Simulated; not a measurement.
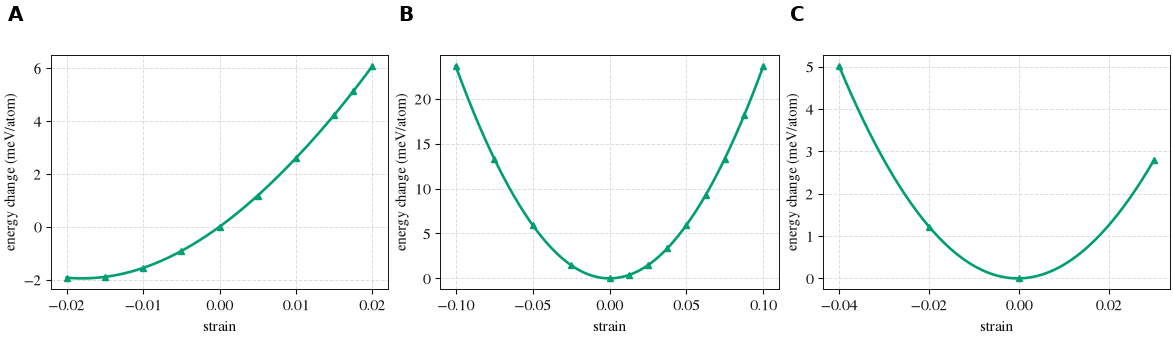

Each panel shows the energy change against strain for one of these solids: As, R-3m (No. 166), 21.3 Å³/atom, strain pattern [0, 0, 0, 0, 0, 1]; CdAg, Pm-3m (No. 221), 18.5 Å³/atom, strain pattern [0, 0, 1, 0, 0, 0]; ZnPt, P4/mmm (No. 123), 14.4 Å³/atom, strain pattern [0, 0, 0, 0, 0, 1].

Method: homogeneous strain of a crystal along one Voigt pattern with engineering shear, fractional coordinates fixed, by plane-wave density functional theory with PAW datasets, free energies less that of the undisturbed cell, pressure positive in compression; scalar-relativistic. Level: PBEsol, no spin polarisation.

### Which panel belongs to which solid?

A is CdAg (energy change from −1.93 meV/atom to 6.08 meV/atom); B is ZnPt (energy change from 0.00 meV/atom to 23.63 meV/atom); C is As (energy change from 0.00 meV/atom to 5.01 meV/atom).

For As, limits of the calculation: reference crystal is not relaxed.

For CdAg, limits of the calculation: reference crystal is not relaxed.

For ZnPt, limits of the calculation: reference crystal is not relaxed.

Timing: 22 of the runs behind this (PBEsol single point; inputs of 2 atoms) needed 5.8 s to 1.9 min of wall time each (median 16 s), on one thread of Arm Neoverse V1 or Arm Neoverse V2. The hosts were shared with other jobs. The program was a development build.
